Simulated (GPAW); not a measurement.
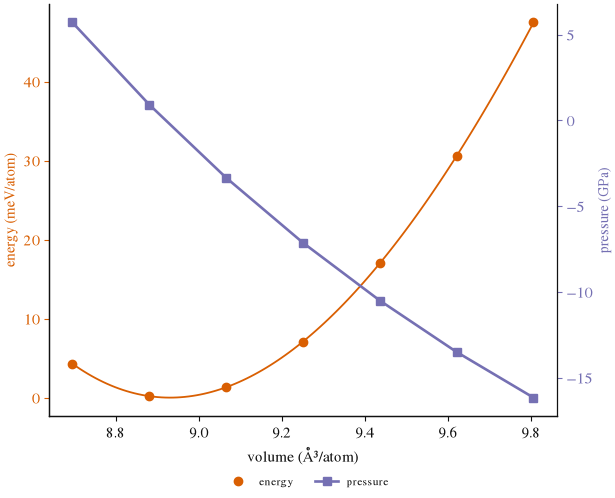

Energy and pressure against volume for NaCoO₂, space group R-3m (No. 166).

A third-order Birch–Murnaghan fit gives V0 = 8.93 Å³/atom, B0 = 211 GPa and B′ = 4.6. The energy is 4.27 meV/atom at volume 8.6960 Å³/atom and 47.48 meV/atom at 9.8062 Å³/atom; the lowest computed point is at volume 8.8811 Å³/atom (0.19 meV/atom). The pressure falls from 5.71 GPa at volume 8.6960 Å³/atom to −16.16 GPa at 9.8062 Å³/atom, and changes sign near 8.92 Å³/atom.

Computed with GPAW 26.7.0: PAW DFT in plane waves, on a grid or in atomic orbitals, collinear spins; energies at scaled volumes of the given cell, shape and fractions fixed, counted from the fit's minimum, third-order Birch-Murnaghan fit. Level: LDA, collinear spin.

k mesh 7×7×7; occupations Fermi–Dirac; smearing width 0.05 eV; potentials GPAW PAW data sets (gpaw data 1.2.1); wave cutoff 800 eV; program settings basis pw.

Cell as given: a = 5.409 Å, b = 5.409 Å, c = 5.409 Å, α = 30.90°, β = 30.90°, γ = 30.90°; 4 atoms.

Keep in mind: the atomic fractions, and in a volume scan the shape, are frozen while scaling, which makes layered, chain and framework solids too stiff.

Run time: the LDA equation of state behind this (4 atoms in its input) took 7.4 min on 4 MPI ranks of Arm Neoverse V2. The host was shared, so the time is rough.
